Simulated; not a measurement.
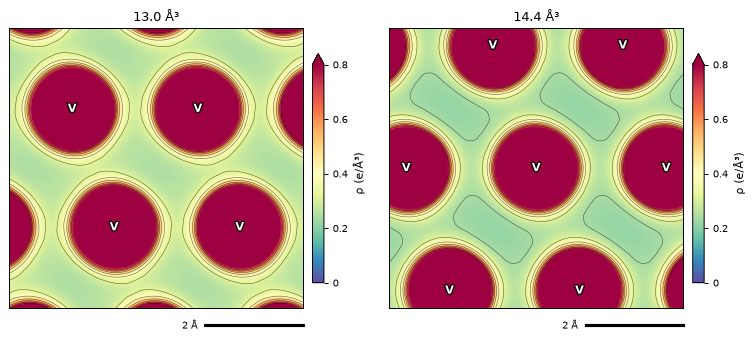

V. The valence charge density (pseudo) of cells scaled evenly to different volumes (given per atom above each panel), on the (100) plane of each (indices in the axes of the cell below), at one length scale and on one colour scale.

The program warned that a starting moment wasn't kept; spin-polarised, but the moments vanished.

Level of theory: DFT, PBE, PAW with the program's default frozen-core files, scalar-relativistic.

The largest cell:

```
V
1.0
    -1.53291    1.53291    1.53291
     1.53291   -1.53291    1.53291
     1.53291    1.53291   -1.53291
V
1
Direct
  0.00000 0.00000 0.00000
```

| volume (Å³/atom) | V–V contact in the plane (Å) | ρ at its midpoint (e/Å³) | pressure (GPa) | 
| --- | --- | --- | --- |
| 13.02 | 2.567 | 0.305 | 6.2 | 
| 13.85 | 2.621 | ? | ? | 
| 14.41 | 2.655 | 0.265 | −11.0 | 

### What values belong in the row with question marks?

Over the known rows ln ρ falls by 1.60 per Å of V–V distance (the line through the two), which gives 0.280 e/Å³ at 2.621 Å; the calculation gives 0.278 e/Å³. For the pressure, a straight line in volume between the neighbouring rows gives −4.1 GPa; the calculation gives −5.1, lower because pressure rises ever faster on compression.

Cost: 3 timed runs behind this needed 7 to 14 s of wall time each, on one thread of Arm Neoverse V2. Launch command: `dft run input.yaml --threads 1 --pin off --max-ram 3072MiB --backend cpu --events-out ev --progress --plain --runs-dir out`. The hosts were shared with other jobs. The program was a development build.
